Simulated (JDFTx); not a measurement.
# Run report: Si, geometry relaxation (part 2 of 2)

Si (Fd-3m, 2 atoms in the cell); Kohn-Sham DFT of a periodic cell, PBE with D3, PseudoDojo-SR-PBE-0.5-standard, no spin polarisation (JDFTx 1.7.0 (patched build)); cutoff 489.81 eV, 8×8×8 k-mesh, fermi-dirac of 0.05 eV. The structure derives from a Materials Project entry.

Geometry of the input (Å; fractional positions):
```
0.0000  2.7219  2.7219
2.7219  0.0000  2.7219
2.7219  2.7219  0.0000
Si 0.5000  0.5000  0.5000
Si 0.7500  0.7500  0.7500
```

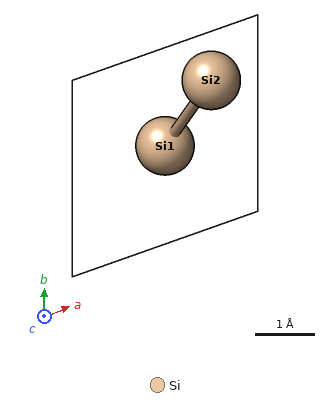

The geometry at step 2 of the log (ball-and-stick view of the cell of the calculation, along the c axis; atoms are numbered from 1 in the order of the input).

The program's output, continued:
```
-------- Electronic minimization -----------
Will mix electronic density at each iteration.
	FillingsUpdate:  mu: +0.236634988  nElectrons: 8.000000
	FillingsUpdate:  mu: +0.235084125  nElectrons: 8.000000
SCF: Cycle:  0   F: -7.928539676621688   dF: -4.243e-06   |Residual|: 3.150e-04   |deigs|: 1.437e-05
	FillingsUpdate:  mu: +0.235111086  nElectrons: 8.000000
SCF: Cycle:  1   F: -7.928539786656421   dF: -1.100e-07   |Residual|: 1.683e-04   |deigs|: 2.892e-05
	FillingsUpdate:  mu: +0.235142710  nElectrons: 8.000000
SCF: Cycle:  2   F: -7.928539814026393   dF: -2.737e-08   |Residual|: 2.190e-05   |deigs|: 3.312e-05
	FillingsUpdate:  mu: +0.235144921  nElectrons: 8.000000
SCF: Cycle:  3   F: -7.928539816871368   dF: -2.845e-09   |Residual|: 1.613e-05   |deigs|: 5.938e-06
	FillingsUpdate:  mu: +0.235150669  nElectrons: 8.000000
SCF: Cycle:  4   F: -7.928539817860223   dF: -9.889e-10   |Residual|: 9.203e-06   |deigs|: 7.580e-06
	FillingsUpdate:  mu: +0.235148594  nElectrons: 8.000000
SCF: Cycle:  5   F: -7.928539818077389   dF: -2.172e-10   |Residual|: 1.595e-06   |deigs|: 7.209e-06
SCF: Converged (|Delta E|<1.000000e-09 for 2 iters).

Setting wave functions to eigenvectors of Hamiltonian

Computing DFT-D3 correction:
# coordination-number Si 3.942 3.942
# diagonal-C6 Si 150.92 150.92
EvdW_6 =   -0.004830
EvdW_8 =   -0.005937
# Lattice vectors:
R =
[            0       5.1524       5.1524  ]
[       5.1524            0       5.1524  ]
[       5.1524       5.1524            0  ]
unit cell volume = 273.564

# Strain tensor in Cartesian coordinates:
[   0.00172071            0            0  ]
[            0   0.00172071            0  ]
[            0            0   0.00172071  ]

# Stress tensor in Cartesian coordinates [Eh/a0^3]:
[ -2.06749e-07            0            0  ]
[            0 -2.06749e-07            0  ]
[            0            0 -2.06749e-07  ]

# Ionic positions in lattice coordinates:
ion Si   0.500000000000000   0.500000000000000   0.500000000000000 1
ion Si   0.750000000000000   0.750000000000000   0.750000000000000 1

# Forces in Cartesian coordinates:
force Si   0.000000000000000   0.000000000000000  -0.000000000000000 1
force Si   0.000000000000000   0.000000000000000  -0.000000000000000 1

# Energy components:
   Eewald =       -8.3639375611825866
       EH =        0.5534743166968236
     Eloc =       -1.7711874878025109
      Enl =        1.1505202756025703
     EvdW =       -0.0107676721067329
      Exc =       -3.0851993479378810
 Exc_core =        0.5446610922663834
       KE =        3.0538974585966128
-------------------------------------
     Etot =       -7.9285389258673220
       TS =        0.0000008922100665
-------------------------------------
        F =       -7.9285398180773887

LatticeMinimize: Iter:   2  F: -7.928539818077389  |grad|_K:  1.512e-05  alpha:  1.000e+00  linmin: -1.000e+00

#--- Lowdin population analysis ---
# oxidation-state Si +0.036 +0.036

Computing DFT-D3 correction:
# coordination-number Si 3.941 3.941
# diagonal-C6 Si 150.92 150.92
EvdW_6 =   -0.004830
EvdW_8 =   -0.005937

-------- Electronic minimization -----------
Will mix electronic density at each iteration.
	FillingsUpdate:  mu: +0.235148594  nElectrons: 8.000000
	FillingsUpdate:  mu: +0.235125354  nElectrons: 8.000000
SCF: Cycle:  0   F: -7.928539819352233   dF: -2.756e-10   |Residual|: 2.770e-06   |deigs|: 5.478e-06
	FillingsUpdate:  mu: +0.235125611  nElectrons: 8.000000
SCF: Cycle:  1   F: -7.928539820233810   dF: -8.816e-10   |Residual|: 3.167e-06   |deigs|: 2.239e-05
SCF: Converged (|Delta E|<1.000000e-09 for 2 iters).

Setting wave functions to eigenvectors of Hamiltonian

Computing DFT-D3 correction:
# coordination-number Si 3.941 3.941
# diagonal-C6 Si 150.92 150.92
EvdW_6 =   -0.004830
EvdW_8 =   -0.005937
# Lattice vectors:
R =
[            0      5.15252      5.15252  ]
[      5.15252            0      5.15252  ]
[      5.15252      5.15252            0  ]
unit cell volume = 273.582

# Strain tensor in Cartesian coordinates:
[   0.00174243            0            0  ]
[            0   0.00174243            0  ]
[            0            0   0.00174243  ]

# Stress tensor in Cartesian coordinates [Eh/a0^3]:
[ -2.35329e-09            0            0  ]
[            0 -2.35329e-09            0  ]
[            0            0 -2.35329e-09  ]

# Ionic positions in lattice coordinates:
ion Si   0.500000000000000   0.500000000000000   0.500000000000000 1
ion Si   0.750000000000000   0.750000000000000   0.750000000000000 1

# Forces in Cartesian coordinates:
force Si   0.000000000000000   0.000000000000000  -0.000000000000000 1
force Si   0.000000000000000   0.000000000000000   0.000000000000000 1

# Energy components:
   Eewald =       -8.3637562544142430
       EH =        0.5535037417827615
     Eloc =       -1.7713390661163266
      Enl =        1.1505039667138355
     EvdW =       -0.0107672085749120
      Exc =       -3.0851637780136785
 Exc_core =        0.5446610908097639
       KE =        3.0538185788566570
-------------------------------------
     Etot =       -7.9285389289561419
       TS =        0.0000008912776685
-------------------------------------
        F =       -7.9285398202338104

LatticeMinimize: Iter:   3  F: -7.928539820233810  |grad|_K:  1.721e-07  alpha:  1.000e+00  linmin: -1.000e+00

#--- Lowdin population analysis ---
# oxidation-state Si +0.036 +0.036

Computing DFT-D3 correction:
# coordination-number Si 3.941 3.941
# diagonal-C6 Si 150.92 150.92
EvdW_6 =   -0.004830
EvdW_8 =   -0.005937

-------- Electronic minimization -----------
Will mix electronic density at each iteration.
	FillingsUpdate:  mu: +0.235125611  nElectrons: 8.000000
	FillingsUpdate:  mu: +0.235126193  nElectrons: 8.000000
SCF: Cycle:  0   F: -7.928539820241371   dF: -4.336e-12   |Residual|: 3.961e-07   |deigs|: 1.892e-05
	FillingsUpdate:  mu: +0.235126156  nElectrons: 8.000000
SCF: Cycle:  1   F: -7.928539820256139   dF: -1.477e-11   |Residual|: 6.723e-07   |deigs|: 6.829e-05
SCF: Converged (|Delta E|<1.000000e-09 for 2 iters).

Setting wave functions to eigenvectors of Hamiltonian

Computing DFT-D3 correction:
# coordination-number Si 3.941 3.941
# diagonal-C6 Si 150.92 150.92
EvdW_6 =   -0.004830
EvdW_8 =   -0.005937
LatticeMinimize: 	Wolfe criterion not satisfied: alpha: 1  (E-E0)/|gdotd0|: -49.5238  gdotd/gdotd0: 8.85188 (taking cubic step)

Computing DFT-D3 correction:
# coordination-number Si 3.941 3.941
# diagonal-C6 Si 150.92 150.92
EvdW_6 =   -0.004830
EvdW_8 =   -0.005937

-------- Electronic minimization -----------
Will mix electronic density at each iteration.
	FillingsUpdate:  mu: +0.235126156  nElectrons: 8.000000
	FillingsUpdate:  mu: +0.235125953  nElectrons: 8.000000
SCF: Cycle:  0   F: -7.928539820256448   dF: -2.007e-13   |Residual|: 1.016e-07   |deigs|: 6.773e-05
	FillingsUpdate:  mu: +0.235125963  nElectrons: 8.000000
SCF: Cycle:  1   F: -7.928539820257591   dF: -1.142e-12   |Residual|: 1.641e-07   |deigs|: 1.123e-04
SCF: Converged (|Delta E|<1.000000e-09 for 2 iters).

Setting wave functions to eigenvectors of Hamiltonian

Computing DFT-D3 correction:
# coordination-number Si 3.941 3.941
# diagonal-C6 Si 150.92 150.92
EvdW_6 =   -0.004830
EvdW_8 =   -0.005937
LatticeMinimize: 	Wolfe criterion not satisfied: alpha: 1.03296  (E-E0)/|gdotd0|: -52.7426  gdotd/gdotd0: 6.5837 (taking cubic step)

Computing DFT-D3 correction:
# coordination-number Si 3.941 3.941
# diagonal-C6 Si 150.92 150.92
EvdW_6 =   -0.004830
EvdW_8 =   -0.005937

-------- Electronic minimization -----------
Will mix electronic density at each iteration.
	FillingsUpdate:  mu: +0.235125963  nElectrons: 8.000000
	FillingsUpdate:  mu: +0.235126010  nElectrons: 8.000000
SCF: Cycle:  0   F: -7.928539820257579   dF: -3.109e-14   |Residual|: 2.144e-08   |deigs|: 6.848e-05
	FillingsUpdate:  mu: +0.235126008  nElectrons: 8.000000
SCF: Cycle:  1   F: -7.928539820257696   dF: -1.172e-13   |Residual|: 1.229e-08   |deigs|: 3.417e-05
SCF: Converged (|Delta E|<1.000000e-09 for 2 iters).

Setting wave functions to eigenvectors of Hamiltonian

Computing DFT-D3 correction:
# coordination-number Si 3.941 3.941
# diagonal-C6 Si 150.92 150.92
EvdW_6 =   -0.004830
EvdW_8 =   -0.005937
LatticeMinimize: 	Wolfe criterion not satisfied: alpha: 1.03336  (E-E0)/|gdotd0|: -52.977  gdotd/gdotd0: 7.14303 (taking cubic step)

Computing DFT-D3 correction:
# coordination-number Si 3.941 3.941
# diagonal-C6 Si 150.92 150.92
EvdW_6 =   -0.004830
EvdW_8 =   -0.005937

-------- Electronic minimization -----------
Will mix electronic density at each iteration.
	FillingsUpdate:  mu: +0.235126008  nElectrons: 8.000000
	FillingsUpdate:  mu: +0.235126003  nElectrons: 8.000000
SCF: Cycle:  0   F: -7.928539820257766   dF: -6.040e-14   |Residual|: 1.848e-09   |deigs|: 2.412e-05
	FillingsUpdate:  mu: +0.235126004  nElectrons: 8.000000
SCF: Cycle:  1   F: -7.928539820257771   dF: -4.441e-15   |Residual|: 1.376e-09   |deigs|: 1.627e-05
SCF: Converged (|Delta E|<1.000000e-09 for 2 iters).

Setting wave functions to eigenvectors of Hamiltonian

Computing DFT-D3 correction:
# coordination-number Si 3.941 3.941
# diagonal-C6 Si 150.92 150.92
EvdW_6 =   -0.004830
EvdW_8 =   -0.005937
LatticeMinimize: 	Wolfe criterion not satisfied: alpha: 1.03336  (E-E0)/|gdotd0|: -53.1425  gdotd/gdotd0: 7.08001 (taking cubic step)

Computing DFT-D3 correction:
# coordination-number Si 3.941 3.941
# diagonal-C6 Si 150.92 150.92
EvdW_6 =   -0.004830
EvdW_8 =   -0.005937

-------- Electronic minimization -----------
Will mix electronic density at each iteration.
	FillingsUpdate:  mu: +0.235126004  nElectrons: 8.000000
	FillingsUpdate:  mu: +0.235126004  nElectrons: 8.000000
SCF: Cycle:  0   F: -7.928539820257723   dF: +4.619e-14   |Residual|: 2.815e-10   |deigs|: 1.439e-05
	FillingsUpdate:  mu: +0.235126004  nElectrons: 8.000000
SCF: Cycle:  1   F: -7.928539820257695   dF: +2.753e-14   |Residual|: 7.247e-10   |deigs|: 1.431e-05
SCF: Converged (|Residual|<1.000000e-07 for 2 iters).

Setting wave functions to eigenvectors of Hamiltonian

Computing DFT-D3 correction:
# coordination-number Si 3.941 3.941
# diagonal-C6 Si 150.92 150.92
EvdW_6 =   -0.004830
EvdW_8 =   -0.005937
# Lattice vectors:
R =
[            0      5.15252      5.15252  ]
[      5.15252            0      5.15252  ]
[      5.15252      5.15252            0  ]
unit cell volume = 273.582

# Strain tensor in Cartesian coordinates:
[   0.00174267            0            0  ]
[            0   0.00174267            0  ]
[            0            0   0.00174267  ]

# Stress tensor in Cartesian coordinates [Eh/a0^3]:
[ -1.66631e-08            0            0  ]
[            0 -1.66631e-08            0  ]
[            0            0 -1.66631e-08  ]

# Ionic positions in lattice coordinates:
ion Si   0.500000000000000   0.500000000000000   0.500000000000000 1
ion Si   0.750000000000000   0.750000000000000   0.750000000000000 1

# Forces in Cartesian coordinates:
force Si  -0.000000000000000   0.000000000000000  -0.000000000000000 1
force Si  -0.000000000000000   0.000000000000000  -0.000000000000000 1

# Energy components:
   Eewald =       -8.3637542368925519
       EH =        0.5535021450714558
     Eloc =       -1.7713354477180130
      Enl =        1.1505012827985071
     EvdW =       -0.0107672034174071
      Exc =       -3.0851624557395865
 Exc_core =        0.5446610907935632
       KE =        3.0538158962239512
-------------------------------------
     Etot =       -7.9285389288800827
       TS =        0.0000008913776122
-------------------------------------
        F =       -7.9285398202576953

LatticeMinimize: Iter:   4  F: -7.928539820257695  |grad|_K:  1.218e-06  alpha:  1.033e+00  linmin: -1.000e+00
LatticeMinimize: Converged (|Delta F|<1.000000e-06 for 2 iters).

#--- Lowdin population analysis ---
# oxidation-state Si +0.036 +0.036

Dumping 'run.eigStats' ...
	eMin: -0.212319 at state 0 ( [ +0.000000 +0.000000 +0.000000 ] spin 0 )
	HOMO: +0.224235 at state 0 ( [ +0.000000 +0.000000 +0.000000 ] spin 0 )
	mu  : +0.235126
	LUMO: +0.247499 at state 17 ( [ +0.000000 +0.375000 +0.375000 ] spin 0 )
	eMax: +0.626547 at state 20 ( [ +0.000000 +0.500000 +0.500000 ] spin 0 )
	HOMO-LUMO gap: +0.023264
	Optical gap  : +0.093732 at state 0 ( [ +0.000000 +0.000000 +0.000000 ] spin 0 )
Done!
```

Trajectory as extended XYZ (Å, eV, eV/Å), 5 frames, from step=0 to step=4:
```
2
Lattice="0.0000 2.7218 2.7218 2.7218 0.0000 2.7218 2.7218 2.7218 0.0000" Properties=species:S:1:pos:R:3:forces:R:3 step=0 energy=-215.74625
Si    2.7218    2.7218    2.7218    0.0000   0.0000   0.0000
Si    4.0828    4.0828    4.0828    0.0000   0.0000   0.0000
2
Lattice="0.0000 2.7227 2.7227 2.7227 0.0000 2.7227 2.7227 2.7227 0.0000" Properties=species:S:1:pos:R:3:forces:R:3 step=1 energy=-215.74635
Si    2.7227    2.7227    2.7227    0.0000   0.0000   0.0000
Si    4.0840    4.0840    4.0840    0.0000   0.0000   0.0000
2
Lattice="0.0000 2.7265 2.7265 2.7265 0.0000 2.7265 2.7265 2.7265 0.0000" Properties=species:S:1:pos:R:3:forces:R:3 step=2 energy=-215.74656
Si    2.7265    2.7265    2.7265    0.0000   0.0000   0.0000
Si    4.0898    4.0898    4.0898    0.0000   0.0000   0.0000
2
Lattice="0.0000 2.7266 2.7266 2.7266 0.0000 2.7266 2.7266 2.7266 0.0000" Properties=species:S:1:pos:R:3:forces:R:3 step=3 energy=-215.74656
Si    2.7266    2.7266    2.7266    0.0000   0.0000   0.0000
Si    4.0899    4.0899    4.0899    0.0000   0.0000   0.0000
2
Lattice="0.0000 2.7266 2.7266 2.7266 0.0000 2.7266 2.7266 2.7266 0.0000" Properties=species:S:1:pos:R:3:forces:R:3 step=4 energy=-215.74656
Si    2.7266    2.7266    2.7266    0.0000   0.0000   0.0000
Si    4.0899    4.0899    4.0899    0.0000   0.0000   0.0000
```

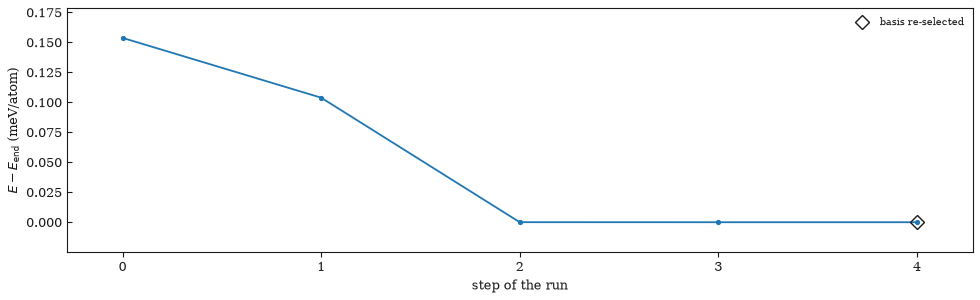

Progress of the relaxation, step by step (steps are counted from 0). No atom moves by more than 0.005 Å relative to the cell. The volume changes by +0.5 %, with a = b = c 5.444 → 5.453 Å (+0.2 %). Among the contacts that change: Si1–Si2 2.357 → 2.361 Å. The space group stays Fd-3m (No. 227). After 3 geometry steps the energy has fallen by 0.2 meV per atom. All forces vanish by symmetry, so only the cell relaxes. (Atoms are counted from 1 in the order of the input.)

Summary:

```csv
quantity,value
outcome,converged
space group (tolerance 0.01 Å),Fd-3m (227)
electrons treated,8
free energy,−215.7466 eV
Fermi energy,6.398 eV
gap on the k-point mesh,0.63 eV
pressure,0.00 GPa
final volume,40.54 Å³
largest force (length of the vector) at the end,under 0.001 eV/Å
final cell,"a = 3.856 Å, b = 3.856 Å, c = 3.856 Å, α = 60.00°, β = 60.00°, γ = 60.00°"
```

Hardware used: one thread of Arm Neoverse V2. The host was shared with other jobs.
